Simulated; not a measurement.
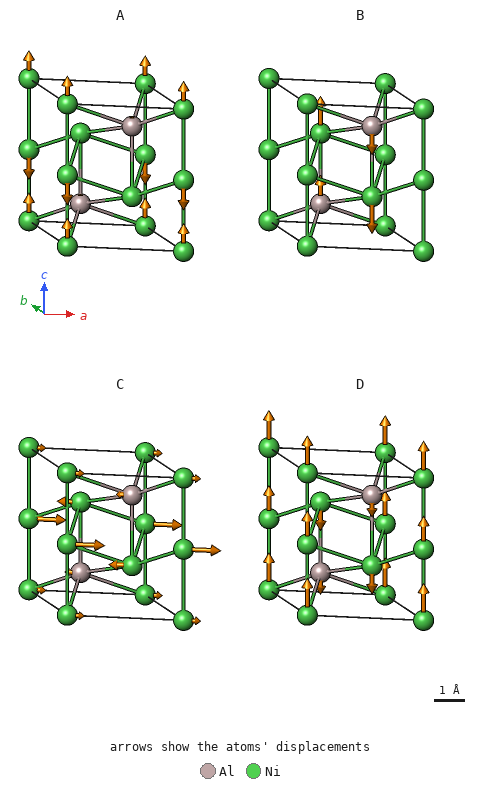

Four optical modes of crystalline AlNi2 at the zone centre, in no order (one member of each degenerate set). The orange arrows give the relative displacements of the atoms. The picture is a ball-and-stick view of the cell of the calculation, seen slightly off an axis.

Method: DFT PBE, scalar-relativistic, plane waves, PAW. Set-up: plane-wave cutoff 420 eV; k-point mesh 12 × 12 × 8; occupations fermi dirac; smearing width 0.15 eV; no spin polarisation.

The frequencies depend somewhat on the k-mesh and the smearing.

Q: Order them from the lowest to the highest frequency (imaginary ones first).

A: B (123 cm⁻¹), D (152 cm⁻¹), C (224 cm⁻¹), A (260 cm⁻¹). B, A₁g: The Ni (1b) and Ni (1a) atoms stay at rest; all motion is along c; atoms of one kind move against one another, with no net shift of any sublattice; the kinetic energy is shared as Ni 81 %, Al 19 %. D, A₂u: The Ni (1a) and Ni (1b) sublattices move against the Ni (2d) and Al sublattices, along c; the kinetic energy is shared as Ni 93 %, Al 7 %. C, E_u: The Ni (1b) and Ni (1a) sublattices move against the Ni (2d) and Al sublattices, along a; the kinetic energy is shared as Ni 96 %, Al 4 %. A, A₂u: The Ni (2d) atoms hardly move; the Ni (1b) sublattice moves against the Ni (1a) and Al sublattices, along c. The crystal is metallic in this run.

Cost: the PBE phonon run behind this needed 9.9 min on 2 threads of Arm Neoverse V2, with a peak memory of 3.2 GiB. Launch command: `dft run input.yaml --threads 2 --pin off --max-ram 7168MiB --backend cpu --events-out ev --progress --plain --runs-dir out`. The host was shared with other jobs. The program was a development build.
